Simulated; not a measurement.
Geometry relaxation of ZnSe (part 1 of 3)

ZnSe (slab, 16 atoms in the cell), computed with DFT PBE, scalar-relativistic, plane waves, PAW, no spin polarisation.

The structure derives from an entry of the Crystallography Open Database. The input holds or restrains some coordinates. It belongs to a series of runs on one base structure; here: clean slab, lower planes held. Figures and captions count atoms from 1; the log counts them from 0 in places.

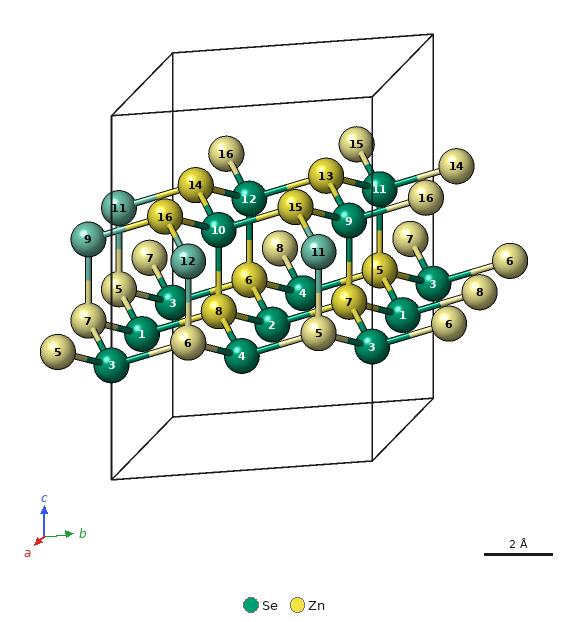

**Figure 1.** The starting structure (ball-and-stick view of the cell of the calculation, with the vacuum cut short, seen slightly off an axis; neighbours outside the cell are drawn fainter; atoms are numbered from 1 in the order of the input). An atom can appear more than once, as a periodic image.

The input
```yaml
crystal:
  lattice:
    - [8.10604627, 0.0, 0.0]
    - [-4.053023135, 7.0200419941, 0.0]
    - [0.0, 0.0, 20.1365994152]
  atoms:
    - { symbol: Se, position: [0.5, 0.0, 0.3972865445] }
    - { symbol: Se, position: [0.5, 0.5, 0.3972865445] }
    - { symbol: Se, position: [0.0, 0.0, 0.3972865445] }
    - { symbol: Se, position: [0.0, 0.5, 0.3972865445] }
    - { symbol: Zn, position: [0.1666666667, 0.8333333333, 0.4383719267] }
    - { symbol: Zn, position: [0.1666666667, 0.3333333333, 0.4383719267] }
    - { symbol: Zn, position: [0.6666666667, 0.8333333333, 0.4383719267] }
    - { symbol: Zn, position: [0.6666666667, 0.3333333333, 0.4383719267] }
    - { symbol: Se, position: [0.6666666667, 0.8333333333, 0.5616280733] }
    - { symbol: Se, position: [0.6666666667, 0.3333333333, 0.5616280733] }
    - { symbol: Se, position: [0.1666666667, 0.8333333333, 0.5616280733] }
    - { symbol: Se, position: [0.1666666667, 0.3333333333, 0.5616280733] }
    - { symbol: Zn, position: [0.3333333333, 0.6666666667, 0.6027134555] }
    - { symbol: Zn, position: [0.3333333333, 0.1666666667, 0.6027134555] }
    - { symbol: Zn, position: [0.8333333333, 0.6666666667, 0.6027134555] }
    - { symbol: Zn, position: [0.8333333333, 0.1666666667, 0.6027134555] }
basis:
  ecutwfc: 420
kpoints:
  mp_grid: { grid: [2, 2, 1] }
hamiltonian:
  xc: pbe
scf:
  occupations: { method: gaussian, width: 0.05 }
output:
  forces: true
  eigenvalues: true
  write_density: true
  write_potential: true
  elf: true
  volumetric_format: npy
relax:
  adjacent_minimum: "off"
  f_tol: 0.03
  max_steps: 70
  constraints: [{ sites: [0, 1, 2, 3, 4, 5, 6, 7] }]
efield:
  axis: 3
  dipole_correction: true
  ramp_width: 0.04
```

Launch command:
```bash
dft run input.yaml --threads 4 --pin off --max-ram 10240MiB --backend cpu --events-out ev --progress --plain --runs-dir out
```

Output
```
Engine: dft, x86_64-unknown-linux-gnu
Pseudopotentials: kind: paw
Pseudopotential: Se, paw, valence charge 16, recommended cutoff 420 eV (normal), Se.paw
Pseudopotential: Zn, paw, valence charge 12, recommended cutoff 420 eV (normal), Zn.paw
Functional definition: PBE
  parameter kappa = 0.804
  parameter beta = 0.06672455060314922
  exchange = pbe_x(kappa = kappa, mu = beta*pi^2/3)
  correlation = pbe_c(beta = beta)
Crystal: 16 atoms, lattice volume = 1145.869 Å³
Basis set: ecut = 420 eV, 22501 PW (Γ), exchange–correlation on 120×120×270 points (8 copies of the dense FFT grid, shifted against one another)
Bands: 135, of which v1, the nominal top of the filled ones, is band 112 counted from 1 (111 counted from 0)
Symmetry: 24 space group operations
Space group: P3m1 (ITA 156), of the structure as read, at distance tolerance 1.0e-4 Å
k-points: 2 of 4
Non-local potential: Se, projectors of the file, l = 0: 2, l = 1: 2, l = 2: 3, l = 3: 1
Non-local potential: Zn, projectors of the file, l = 0: 2, l = 1: 2, l = 2: 3, l = 3: 1
PAW form: soft (Blöchl's): semilocal exchange-correlation on the pseudo side does not see the compensation charge
PAW one-centre angular grid: Se, 590 points (default); XC on 64 Gauss nodes
PAW one-centre angular grid: Zn, 590 points (default); XC on 64 Gauss nodes
Initial density: superposition of atomic densities (neutral atoms: chi_scale 0, normalization atom), corrected by the library's trained network
Initial wavefunctions: pseudopotential atomic-orbital guess
Functional: x = pbe(κ = 0.804, μ = 0.2195149727645171), c = pbe(β = 0.06672455060314922)
SCF iter   1: F=—  HF=-70310.848208 eV  |F-HF|=—  |Δ(HF+E_count)|=         —  Δρ=1.96e-3  dr2=5.43e-1  ethr=1.77e-3  p=0.888 e·Å  D=1.40e-1 V/Å  ΔV_dip=-2.82 eV  dr2_dipole=2.13e-1  V_vac-E_F(+/−)=3.03/5.86 eV  ⟨swp⟩=7.0  Hψ=1104  notcnv=0  defer=19
efield: sawtooth ramp at fractional position 0.9800 (placed from the atoms, in the widest stretch of the axis that holds none; the zero of the levels goes with the place), width 0.0400; the density the first Hamiltonian is built on has a dipole p = 0.888 e·Å; the dipole correction subtracts the counter field D = 1.40e-1 V/Å, which shifts the + side's vacuum level by -2.82 eV against the − side's; the planar-averaged density in the ramp window peaks in size at 2.5e-5 e/Å³
preconditioner: auto → Resta (q_TF=auto, 2.078 Å⁻¹)  ε∞=2.7  [insulator: Δε(μ)=0.514 eV  Ē_g=9.997 eV  σ=0.050 eV  W_gap=1.00  n_scr=186 (ndim 8)  ℏωp=13.2 eV  f_vac=0.636  D(μ)=0.00/eV (n_scr^D=0)  ε∞_Penn≈2.7  vacuum switching on, ρ_ref=7.2e-3 e/Å³]
SCF iter   2: F=—  HF=-70310.891187 eV  |F-HF|=—  |Δ(HF+E_count)|=   4.30e-2  Δρ=3.54e-3  dr2=1.65e0  ethr=2.43e-4  p=1.222 e·Å  D=1.93e-1 V/Å  ΔV_dip=-3.89 eV  dr2_dipole=6.76e-1  V_vac-E_F(+/−)=2.27/6.16 eV  ⟨swp⟩=3.0  Hψ=356  notcnv=0  defer=38  recentre
preconditioner: auto → LDOS  [metal: Δε(μ)=0.024 eV  Ē_g=9.781 eV  σ=0.050 eV  W_gap=0.25  n_scr=186 (ndim 8)  ℏωp=13.2 eV  f_vac=0.636  D(μ)=14.63/eV (n_scr^D=50)  β→1.0]
SCF iter   3: F=—  HF=-70310.791901 eV  |F-HF|=—  |Δ(HF+E_count)|=   9.93e-2  Δρ=1.10e-3  dr2=1.44e-1  ethr=2.43e-4  p=0.972 e·Å  D=1.54e-1 V/Å  ΔV_dip=-3.09 eV  dr2_dipole=5.14e-2  V_vac-E_F(+/−)=2.84/5.94 eV  ⟨swp⟩=2.5  Hψ=289  notcnv=0  defer=38
SCF iter   4: F=—  HF=-70310.768738 eV  |F-HF|=—  |Δ(HF+E_count)|=   2.32e-2  Δρ=4.71e-4  dr2=7.24e-3  ethr=6.45e-5  p=1.035 e·Å  D=1.63e-1 V/Å  ΔV_dip=-3.29 eV  dr2_dipole=2.01e-3  V_vac-E_F(+/−)=2.66/5.96 eV  ⟨swp⟩=1.5  Hψ=332  notcnv=0  defer=33
SCF iter   5: F=—  HF=-70310.768185 eV  |F-HF|=—  |Δ(HF+E_count)|=   5.52e-4  Δρ=1.94e-4  dr2=2.75e-3  ethr=3.23e-6  p=1.064 e·Å  D=1.68e-1 V/Å  ΔV_dip=-3.38 eV  dr2_dipole=9.34e-4  V_vac-E_F(+/−)=2.59/5.97 eV  ⟨swp⟩=2.0  Hψ=382  notcnv=0  defer=33
SCF iter   6: F=—  HF=-70310.767879 eV  |F-HF|=—  |Δ(HF+E_count)|=   3.07e-4  Δρ=8.09e-5  dr2=3.38e-4  ethr=1.23e-6  p=1.057 e·Å  D=1.67e-1 V/Å  ΔV_dip=-3.36 eV  dr2_dipole=9.42e-5  V_vac-E_F(+/−)=2.60/5.96 eV  ⟨swp⟩=1.5  Hψ=263  notcnv=0  defer=33
SCF iter   7: F=-70310.767857 eV  HF=-70310.767864 eV  |F-HF|=6.55e-6  |Δ(HF+E_count)|=   1.52e-5  Δρ=3.42e-5  dr2=1.38e-5  ethr=1.00e-8  p=1.055 e·Å  D=1.67e-1 V/Å  ΔV_dip=-3.35 eV  dr2_dipole=1.69e-8  V_vac-E_F(+/−)=2.60/5.96 eV  ⟨swp⟩=29.5  Hψ=3038  notcnv=0
SCF 1 converged in 7 iterations: F = -70310.767857 eV  dr2 = 1.38e-5
  greatest PAW one-centre occupation: 1.000 electrons in one spin orbital (limit 2), on the Se atom at site 11 (counted from 0), in its partial waves of l = 2
relax step   1: F+E_penalty+E_count = -70310.76785700 eV  Δ(F+E_penalty+E_count) = +0.000e0 eV  max|allowed force component| = 1.470e0 eV/Å  Δτ_max = 0.0000 Å  (7 SCF iters, dr2 threshold 2.25e-5 eV, accepted)
Initial density: handed on by an earlier stage of this run
Initial wavefunctions: those handed on with the density
iter 1 solved again at ethr=8.15e-5 eV; its pass at ethr=3.10e-3 eV (dr2=1.83e-1 eV) is discarded
SCF iter   1: F=—  HF=-70311.528059 eV  |F-HF|=—  |Δ(HF+E_count)|=         —  Δρ=2.57e-3  dr2=1.76e-1  ethr=8.15e-5  p=1.055 e·Å  D=1.67e-1 V/Å  ΔV_dip=-3.35 eV  dr2_dipole=1.59e-2  V_vac-E_F(+/−)=2.63/5.99 eV  ⟨swp⟩=1.0  Hψ=941  notcnv=0  defer=33
efield: sawtooth ramp at fractional position 0.9800 (handed on by an earlier solve), width 0.0400; the density the first Hamiltonian is built on has a dipole p = 1.055 e·Å; the dipole correction subtracts the counter field D = 1.67e-1 V/Å, which shifts the + side's vacuum level by -3.35 eV against the − side's; the planar-averaged density in the ramp window peaks in size at 2.8e-6 e/Å³
preconditioner: auto → LDOS  [insulator: Δε(μ)=0.156 eV  Ē_g=9.899 eV  σ=0.050 eV  W_gap=0.97  n_scr=186 (ndim 8)  ℏωp=13.2 eV  f_vac=0.642  D(μ)=1.39/eV (n_scr^D=2)  ε∞_Penn≈2.8  β→1.0]
SCF iter   2: F=—  HF=-70311.577385 eV  |F-HF|=—  |Δ(HF+E_count)|=   4.93e-2  Δρ=3.29e-3  dr2=8.54e-1  ethr=7.85e-5  p=1.101 e·Å  D=1.74e-1 V/Å  ΔV_dip=-3.50 eV  dr2_dipole=2.01e-1  V_vac-E_F(+/−)=2.70/6.20 eV  ⟨swp⟩=2.5  Hψ=397  notcnv=0  defer=33  recentre
SCF iter   3: F=—  HF=-70311.501387 eV  |F-HF|=—  |Δ(HF+E_count)|=   7.60e-2  Δρ=1.23e-3  dr2=5.97e-2  ethr=7.85e-5  p=1.040 e·Å  D=1.64e-1 V/Å  ΔV_dip=-3.31 eV  dr2_dipole=1.18e-2  V_vac-E_F(+/−)=2.72/6.03 eV  ⟨swp⟩=2.0  Hψ=455  notcnv=0  defer=31
SCF iter   4: F=—  HF=-70311.495602 eV  |F-HF|=—  |Δ(HF+E_count)|=   5.78e-3  Δρ=2.97e-4  dr2=4.71e-3  ethr=2.67e-5  p=1.050 e·Å  D=1.66e-1 V/Å  ΔV_dip=-3.34 eV  dr2_dipole=1.01e-6  V_vac-E_F(+/−)=2.72/6.06 eV  ⟨swp⟩=2.0  Hψ=277  notcnv=0  defer=31
SCF iter   5: F=—  HF=-70311.494659 eV  |F-HF|=—  |Δ(HF+E_count)|=   9.43e-4  Δρ=1.16e-4  dr2=3.14e-4  ethr=2.10e-6  p=1.046 e·Å  D=1.65e-1 V/Å  ΔV_dip=-3.33 eV  dr2_dipole=3.63e-5  V_vac-E_F(+/−)=2.74/6.07 eV  ⟨swp⟩=2.0  Hψ=384  notcnv=0  defer=31
SCF iter   6: F=-70311.494680 eV  HF=-70311.494694 eV  |F-HF|=1.44e-5  |Δ(HF+E_count)|=   3.49e-5  Δρ=2.68e-5  dr2=2.33e-5  ethr=4.46e-8  p=1.046 e·Å  D=1.65e-1 V/Å  ΔV_dip=-3.33 eV  dr2_dipole=5.45e-6  V_vac-E_F(+/−)=2.74/6.07 eV  ⟨swp⟩=19.5  Hψ=2930  notcnv=0
SCF 2 converged in 6 iterations: F = -70311.494680 eV  dr2 = 2.33e-5
relax step   2: F+E_penalty+E_count = -70311.49467950 eV  Δ(F+E_penalty+E_count) = -7.268e-1 eV  max|allowed force component| = 7.263e-1 eV/Å  Δτ_max = 0.1372 Å  (6 SCF iters, dr2 threshold 1.00e-4 eV, accepted)
[... from here on the SCF iterations and repeated set-up lines of each step are left out, up to the last step ...]
SCF 3 converged in 9 iterations: F = -70311.802994 eV  dr2 = 3.06e-5
relax step   3: F+E_penalty+E_count = -70311.80299352 eV  Δ(F+E_penalty+E_count) = -3.083e-1 eV  max|allowed force component| = 1.875e-1 eV/Å  Δτ_max = 0.1887 Å  (9 SCF iters, dr2 threshold 3.30e-5 eV, accepted)
SCF 4 converged in 10 iterations: F = -70311.850825 eV  dr2 = 3.39e-7
relax step   4: F+E_penalty+E_count = -70311.85082474 eV  Δ(F+E_penalty+E_count) = -4.783e-2 eV  max|allowed force component| = 3.802e-2 eV/Å  Δτ_max = 0.1014 Å  (10 SCF iters, dr2 threshold 2.34e-6 eV, accepted)
SCF 5 converged in 7 iterations: F = -70311.854080 eV  dr2 = 3.29e-8
relax step   5: F+E_penalty+E_count = -70311.85407952 eV  Δ(F+E_penalty+E_count) = -3.255e-3 eV  max|allowed force component| = 3.461e-2 eV/Å  Δτ_max = 0.0175 Å  (7 SCF iters, accepted)
SCF 6 converged in 9 iterations: F = -70311.864602 eV  dr2 = 2.12e-8
relax step   6: F+E_penalty+E_count = -70311.86460165 eV  Δ(F+E_penalty+E_count) = -1.052e-2 eV  max|allowed force component| = 2.723e-2 eV/Å  Δτ_max = 0.1228 Å  (9 SCF iters, accepted)
SCF 7 converged in 8 iterations: F = -70311.866906 eV  dr2 = 3.33e-8
relax step   7: F+E_penalty+E_count = -70311.86690623 eV  Δ(F+E_penalty+E_count) = -2.305e-3 eV  max|allowed force component| = 2.308e-2 eV/Å  Δτ_max = 0.0327 Å  (8 SCF iters, accepted)
SCF 8 converged in 9 iterations: F = -70311.911126 eV  dr2 = 6.19e-8
relax step   8: F+E_penalty+E_count = -70311.91112591 eV  Δ(F+E_penalty+E_count) = -4.422e-2 eV  max|allowed force component| = 1.074e-1 eV/Å  Δτ_max = 0.1950 Å  (9 SCF iters, accepted)
SCF 9 converged in 7 iterations: F = -70312.064952 eV  dr2 = 3.19e-6
relax step   9: F+E_penalty+E_count = -70312.06495230 eV  Δ(F+E_penalty+E_count) = -1.538e-1 eV  max|allowed force component| = 2.551e-1 eV/Å  Δτ_max = 0.1943 Å  (7 SCF iters, dr2 threshold 8.29e-6 eV, accepted)
SCF 10 converged in 6 iterations: F = -70312.301549 eV  dr2 = 2.06e-5
relax step  10: F+E_penalty+E_count = -70312.30154856 eV  Δ(F+E_penalty+E_count) = -2.366e-1 eV  max|allowed force component| = 1.170e-1 eV/Å  Δτ_max = 0.1982 Å  (6 SCF iters, dr2 threshold 6.51e-5 eV, accepted)
SCF 11 converged in 7 iterations: F = -70312.351751 eV  dr2 = 1.92e-7
relax step  11: F+E_penalty+E_count = -70312.35175130 eV  Δ(F+E_penalty+E_count) = -5.020e-2 eV  max|allowed force component| = 8.047e-2 eV/Å  Δτ_max = 0.0899 Å  (7 SCF iters, dr2 threshold 2.88e-6 eV, accepted)
SCF 12 converged in 7 iterations: F = -70312.405507 eV  dr2 = 9.96e-7
relax step  12: F+E_penalty+E_count = -70312.40550719 eV  Δ(F+E_penalty+E_count) = -5.376e-2 eV  max|allowed force component| = 7.172e-2 eV/Å  Δτ_max = 0.1956 Å  (7 SCF iters, dr2 threshold 1.36e-6 eV, accepted)
SCF 13 converged in 5 iterations: F = -70312.406937 eV  dr2 = 1.79e-6
relax step  13: F+E_penalty+E_count = -70312.40693659 eV  Δ(F+E_penalty+E_count) = -1.429e-3 eV  max|allowed force component| = 4.258e-2 eV/Å  Δτ_max = 0.0200 Å  (5 SCF iters, dr2 threshold 2.43e-6 eV, accepted)
SCF iter   1: F=—  HF=-70312.408098 eV  |F-HF|=—  |Δ(HF+E_count)|=         —  Δρ=1.80e-4  dr2=2.26e-3  ethr=1.05e-5  p=0.378 e·Å  D=5.96e-2 V/Å  ΔV_dip=-1.20 eV  dr2_dipole=6.84e-4  V_vac-E_F(+/−)=4.48/5.68 eV  ⟨swp⟩=2.0  Hψ=481  notcnv=0  defer=37
efield: sawtooth ramp at fractional position 0.9800 (handed on by an earlier solve), width 0.0400; the density the first Hamiltonian is built on has a dipole p = 0.378 e·Å; the dipole correction subtracts the counter field D = 5.96e-2 V/Å, which shifts the + side's vacuum level by -1.20 eV against the − side's; the planar-averaged density in the ramp window peaks in size at 1.3e-5 e/Å³
preconditioner: auto → Resta (q_TF=auto, 2.078 Å⁻¹)  ε∞=2.6  [insulator: Δε(μ)=0.989 eV  Ē_g=10.372 eV  σ=0.050 eV  W_gap=1.00  n_scr=186 (ndim 8)  ℏωp=13.2 eV  f_vac=0.661  D(μ)=0.00/eV (n_scr^D=0)  ε∞_Penn≈2.6  vacuum switching on, ρ_ref=7.8e-3 e/Å³]
SCF iter   2: F=—  HF=-70312.407780 eV  |F-HF|=—  |Δ(HF+E_count)|=   3.18e-4  Δρ=1.47e-4  dr2=7.28e-4  ethr=1.01e-6  p=0.396 e·Å  D=6.25e-2 V/Å  ΔV_dip=-1.26 eV  dr2_dipole=1.95e-4  V_vac-E_F(+/−)=4.45/5.70 eV  ⟨swp⟩=2.0  Hψ=329  notcnv=0  defer=37
SCF iter   3: F=—  HF=-70312.407660 eV  |F-HF|=—  |Δ(HF+E_count)|=   1.20e-4  Δρ=6.05e-5  dr2=5.56e-5  ethr=3.25e-7  p=0.389 e·Å  D=6.15e-2 V/Å  ΔV_dip=-1.24 eV  dr2_dipole=2.68e-6  V_vac-E_F(+/−)=4.46/5.70 eV  ⟨swp⟩=2.0  Hψ=266  notcnv=0  defer=37
SCF iter   4: F=—  HF=-70312.407895 eV  |F-HF|=—  |Δ(HF+E_count)|=   2.35e-4  Δρ=1.32e-5  dr2=2.82e-6  ethr=2.48e-8  p=0.390 e·Å  D=6.16e-2 V/Å  ΔV_dip=-1.24 eV  dr2_dipole=4.89e-8  V_vac-E_F(+/−)=4.46/5.70 eV  ⟨swp⟩=2.0  Hψ=373  notcnv=0  defer=37
SCF iter   5: F=—  HF=-70312.407895 eV  |F-HF|=—  |Δ(HF+E_count)|=   6.25e-8  Δρ=4.75e-6  dr2=3.05e-7  ethr=1.26e-9  p=0.390 e·Å  D=6.16e-2 V/Å  ΔV_dip=-1.24 eV  dr2_dipole=3.07e-9  V_vac-E_F(+/−)=4.46/5.70 eV  ⟨swp⟩=2.0  Hψ=417  notcnv=0  defer=37
SCF iter   6: F=—  HF=-70312.407895 eV  |F-HF|=—  |Δ(HF+E_count)|=   2.16e-7  Δρ=4.33e-6  dr2=1.38e-7  ethr=4.46e-11  p=0.390 e·Å  D=6.16e-2 V/Å  ΔV_dip=-1.24 eV  dr2_dipole=1.63e-9  V_vac-E_F(+/−)=4.46/5.70 eV  ⟨swp⟩=16.5  Hψ=2237  notcnv=0
SCF iter   7: F=-70312.407895 eV  HF=-70312.407895 eV  |F-HF|=1.36e-8  |Δ(HF+E_count)|=   4.97e-8  Δρ=6.56e-7  dr2=4.31e-9  ethr=4.46e-11  p=0.390 e·Å  D=6.16e-2 V/Å  ΔV_dip=-1.24 eV  dr2_dipole=3.24e-10  V_vac-E_F(+/−)=4.46/5.70 eV  ⟨swp⟩=11.0  Hψ=1818  notcnv=0
SCF 14 converged in 7 iterations: F = -70312.407895 eV  dr2 = 4.31e-9
relax step  14: F+E_penalty+E_count = -70312.40789502 eV  Δ(F+E_penalty+E_count) = -9.584e-4 eV  max|allowed force component| = 8.628e-4 eV/Å  Δτ_max = 0.0081 Å  (7 SCF iters, accepted)
```

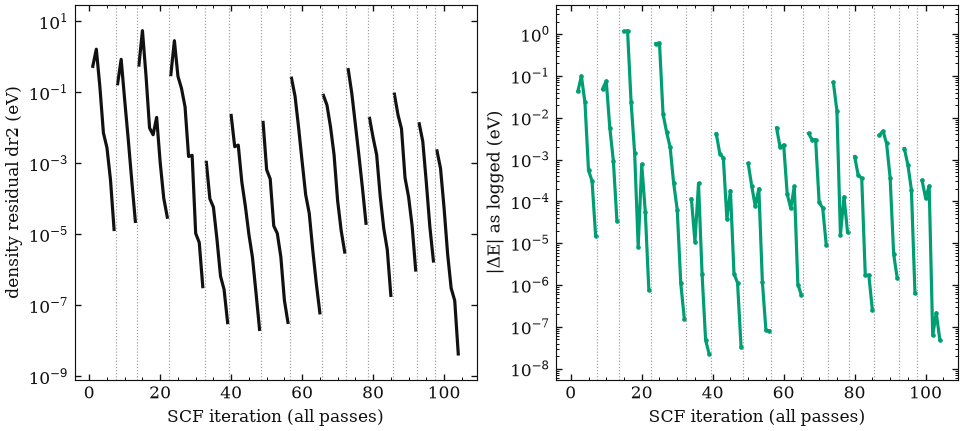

**Figure 2.** Convergence of the self-consistent field: density residual dr2 and size of the energy change against the SCF iteration. The dotted lines part the SCF passes of the relaxation: geometry steps, rejected trials and re-solves on a re-selected basis. The 14 passes take 5 to 10 iterations each, 104 in all.

Timing: a run of the PBE relaxation behind this (16 atoms in its input) took 97 s (wall time) on 4 threads of Arm Neoverse V1, with a peak memory of 1.8 GiB. The host was shared with other jobs. The program was a development build.
